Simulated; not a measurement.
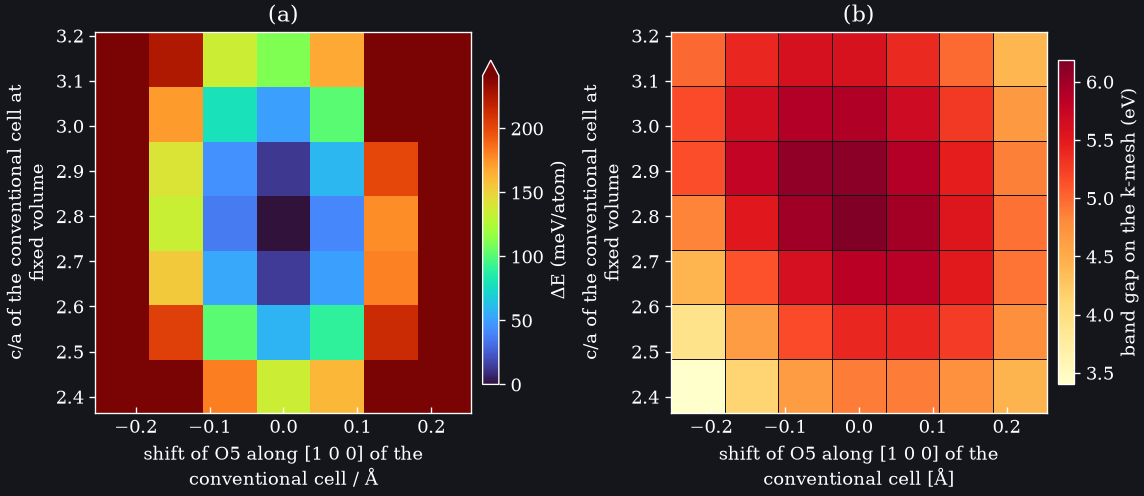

Al₂O₃ (R-3, No. 148; 10 atoms in the cell). The energy is mapped over a free internal coordinate and the cell. First axis: shift of O5 along [1 0 0] of the conventional cell, Cartesian (−0.5 0.87 0), its symmetry partners moved as symmetry demands (measured in the relaxed cell). Second axis: c/a of the conventional cell at fixed volume. Nothing is relaxed (all other coordinates fixed). Grid: 7 × 7 points. Points are written as (first, second). Energies: meV/atom, counted from the lowest grid point. These are results of DFT LDA, scalar-relativistic, plane waves, PAW, not measurements. Settings: cutoff 520 eV, k-mesh 6×6×6, gaussian smearing 0.05 eV, no spin polarisation.

Panel (a) is the energy; panel (b) is the computed band gap on the k-mesh, in eV.

In the figure: one coloured cell a grid point, one colour for all values above the top of the scale.

How does the band gap on the k-mesh vary over the map, and what is it at the lowest grid point?

It runs from 3.40 eV at (−0.218 Å, 2.424) to 6.18 eV at (0.000 Å, 2.786). At the lowest grid point, (0.000 Å, 2.786), it is 6.18 eV.

PAW datasets: the set soft_1.

Cost: a run of the calculation behind this (10 atoms in its input) took 8.4 min of wall time on 2 threads of Arm Neoverse N1. The command was `dft run input.yaml --threads 2 --pin off --max-ram 4096MiB --backend cpu --events-out ev --progress --plain --runs-dir out`. The host was shared with other jobs. The program was a development build.
